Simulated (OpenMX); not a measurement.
## A series of single points on TlBiSe2

System: TlBiSe2 (R-3m, 4 atoms in the cell).
Method: Kohn-Sham DFT of a periodic cell, PBE, OpenMX 2013 PBE set, no spin polarisation (OpenMX 3.8.5).

The 7 runs differ only in the geometry, by an even scaling of the cell at fixed fractional positions. The structure derives from a Materials Project entry.

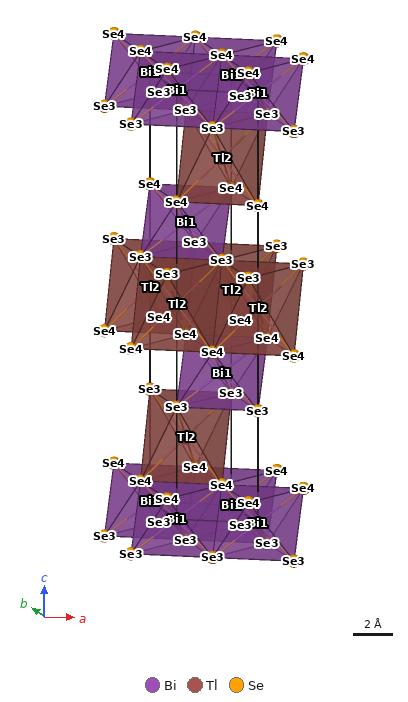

Figure 1. The structure of run 4 (polyhedral view of the cell 3 times as large as that of the calculation, set on its symmetry axes, seen slightly off an axis; polyhedra are completed across the faces of the cell; atoms are numbered from 1 in the order of the input). An atom can appear more than once, as a periodic image.

## Input of run 4
```
System.CurrrentDirectory             ./
System.Name                          TlBiSe2
DATA.PATH                            ./DFT_DATA13
level.of.stdout                      1
level.of.fileout                     0
Species.Number                       3
<Definition.of.Atomic.Species
  Bi  Bi8.0-s3p2d2f1         Bi_PBE13
  Tl  Tl8.0-s3p2d2f1         Tl_PBE13
  Se  Se7.0-s3p2d2           Se_PBE13
Definition.of.Atomic.Species>

Atoms.Number                         4
Atoms.SpeciesAndCoordinates.Unit     FRAC
<Atoms.SpeciesAndCoordinates
    1  Bi    0.0000000000    0.0000000000    0.0000000000   7.500  7.500
    2  Tl    0.5000000000    0.5000000000    0.5000000000   9.500  9.500
    3  Se    0.2611963700    0.2611963700    0.2611963700   3.000  3.000
    4  Se    0.7388036300    0.7388036300    0.7388036300   3.000  3.000
Atoms.SpeciesAndCoordinates>

Atoms.UnitVectors.Unit               Ang
<Atoms.UnitVectors
     2.1411642013    1.2362017280    7.5849806900
    -2.1411642013    1.2362017280    7.5849806900
     0.0000000000   -2.4724034560    7.5849806900
Atoms.UnitVectors>

scf.XcType                           GGA-PBE
scf.SpinPolarization                 off
scf.ElectronicTemperature            580.226
scf.energycutoff                     500.0
scf.maxIter                          100
scf.EigenvalueSolver                 band
scf.Kgrid                            7 7 7
scf.Mixing.Type                      rmm-diisk
scf.Init.Mixing.Weight               0.05
scf.Min.Mixing.Weight                0.001
scf.Max.Mixing.Weight                0.3
scf.Mixing.History                   25
scf.Mixing.StartPulay                8
scf.criterion                        1.0e-8
MD.Type                              nomd
```

Command:
```bash
openmx TlBiSe2.dat -nt 1 > TlBiSe2.std
```

Lattice vectors (Å) and fractional positions of run 4:
```
   2.141164    1.236202    7.584981
  -2.141164    1.236202    7.584981
   0.000000   -2.472403    7.584981
Bi  0.000000  0.000000  0.000000
Tl  0.500000  0.500000  0.500000
Se  0.261196  0.261196  0.261196
Se  0.738804  0.738804  0.738804
```

Run 6 has the same physical settings and fractional positions; its lattice vectors (Å) are:
```
   2.169341    1.252469    7.684795
  -2.169341    1.252469    7.684795
   0.000000   -2.504939    7.684795
```

## Results, with one run withheld

```csv
run,volume per atom (Å³),"free energy per atom, from the lowest run given (meV)",gap on the mesh (eV)
1,28.308,60.82,0.03
2,28.911,40.45,0.02
3,29.513,24.70,0.07
4,30.115,13.23,0.12
5,30.717,5.50,0.17
6,31.320,?,?
7,31.922,0.00,0.25
```

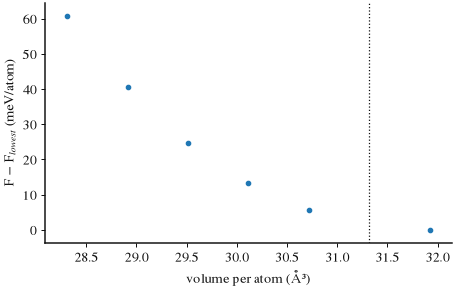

Figure 2. Free energy per atom of the runs given; the dotted line marks run 6.

Fit the runs given and predict run 6.

A cubic polynomial in V^(−2/3) (the Birch–Murnaghan form), fitted to the 6 runs given, misses them by at most 0.03 meV per atom. With x = V^(−2/3) − 0.10386 Å⁻², it reads F = 17.305 + 7941.7 x + 9.1688e+05 x² + 1.4338e+06 x³ (meV per atom). At run 6 it gives 1.20 meV per atom, and the run itself gives 1.22. The fit has its minimum at 31.869 Å³ per atom, where V d²F/dV² gives 39.7 GPa. Cell shape and fractional positions are held, so this is the stiffness under even scaling; the relaxed bulk modulus wasn't computed. The gap on the mesh lies between 0.02 eV (run 2) and 0.25 eV (run 7); run 6 has 0.21 eV. These are gaps of this functional on this mesh, which can miss the band edges; they aren't the measured gap.

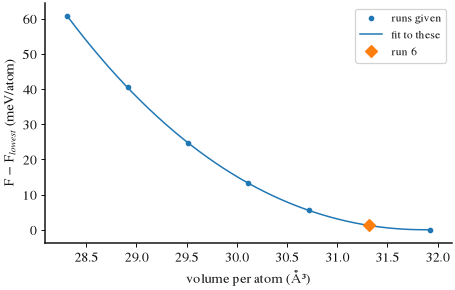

Figure 3. The fit and the withheld run.

## Some lines of the output (run 6)
```
[...]
  Cell_Volume =    845.424630787079 (Bohr^3)
        Total energy (Hartree) at MD = 1
   kloop=0
   kloop=1
   kloop=171
```

Notes: Points of doubt noted for this run: few d functions beyond semicore. Spin–orbit coupling is left out, which matters for Bi and Tl. With a small basis of atomic orbitals these values can differ much from converged plane-wave results.

Time and hardware: 7 timed runs behind this (PBE single point; inputs of 4 atoms) took 5 to 6.8 min of wall time each (median 6.3 min), on one thread of AMD EPYC 7571 or Intel Xeon at 2.7 GHz. The hosts were shared, so the times are rough.
